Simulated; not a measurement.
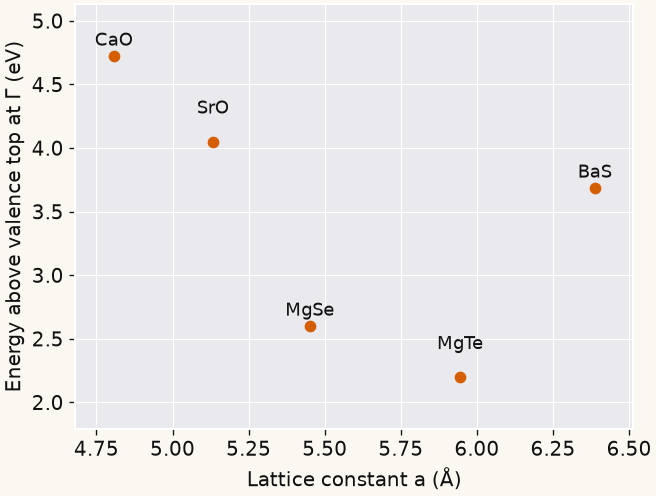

Lowest conduction level at Γ, counted from the valence-band top at Γ, for five rocksalt crystals against the lattice constant, each in its database cell. All by LAPW with PBE, without spin-orbit coupling, no moments; potentials: all-electron LAPW.

Does the value at Γ follow the lattice constant?

No: there is no clear trend (correlation −0.54). More than one element changes from compound to compound, so size isn't the only cause. The lowest value is 2.20 eV (MgTe) and the highest 4.73 eV (CaO).

| compound | a (Å) | k mesh | Γ (eV) | smallest gap found (eV) |
| --- | --- | --- | --- | --- |
| CaO | 4.807 | 10×10×10 | 4.73 | 3.65 |
| SrO | 5.133 | 9×9×9 | 4.05 | 3.31 |
| MgSe | 5.451 | 8×8×8 | 2.60 | 1.82 |
| MgTe | 5.945 | 8×8×8 | 2.20 | 0.45 |
| BaS | 6.388 | 8×8×8 | 3.69 | 2.21 |

LDA, GGA and most meta-GGA functionals understate gaps. Spin-orbit coupling is left out, which matters for Ba, Te and Se. CaO: the cell is a database's computed one. The usual form of MgTe is wurtzite or NiAs-type. The cells aren't all at rest for this functional, so they lie at different pressures. In CaO, SrO, MgSe, MgTe and BaS the smallest gap lies off the points plotted.

Timing: 5 timed runs behind this (inputs of 2 atoms) needed 3.8 to 9 s of wall time each (median 6.9 s), on one thread of various AMD EPYC, Arm Neoverse and Intel Xeon processors (where recorded). Of these: PBE single point (3 runs), 3.8 to 7.4 s each; PBE band structure, 9 s. The times give a sense of scale, and aren't a controlled comparison. Some hosts were shared, and the program was a development build.
